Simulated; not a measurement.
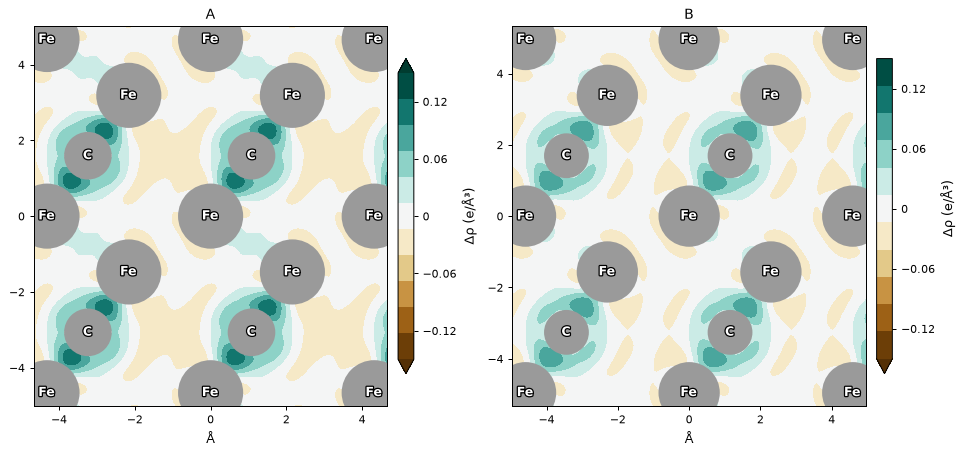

Fe3C: deformation density on the (11̄0) plane of the conventional cell at two volumes, with the same fractional coordinates and one colour scale. Grey discs cover the cores.

Space group P6_322; not relaxed (largest force 0.3 eV/Å); spin-polarised. The cell comes from a database of computed structures, not from a measurement.

Level of theory: DFT PBE, scalar-relativistic, plane waves, PAW.

Question: How do the two volumes compare, and how does the bonding charge respond?

Answer: B is the larger cell: B has 120 % of the volume of A.
- From A to B, Fe–Fe goes from 2.55 to 2.71 Å, and Δρ at its midpoint from +0.02 to +0.017 e/Å³.
- The pressure is −3 GPa in A and −27 GPa in B.
- The rearranged charge is 0.13 e an atom in A and 0.13 e in B.
- The net moment is 11.84 μB a cell in A and 13.82 μB in B.
- The scaled cell isn't relaxed: forces reach 0.5 eV/Å.

Time and hardware: of two timed runs behind this (inputs of 8 atoms), the shorter took 3.1 min of wall time and the longer 3.5 min, on 2 threads of Arm Neoverse N1. The hosts were shared, so the times are rough. The program was a development build.
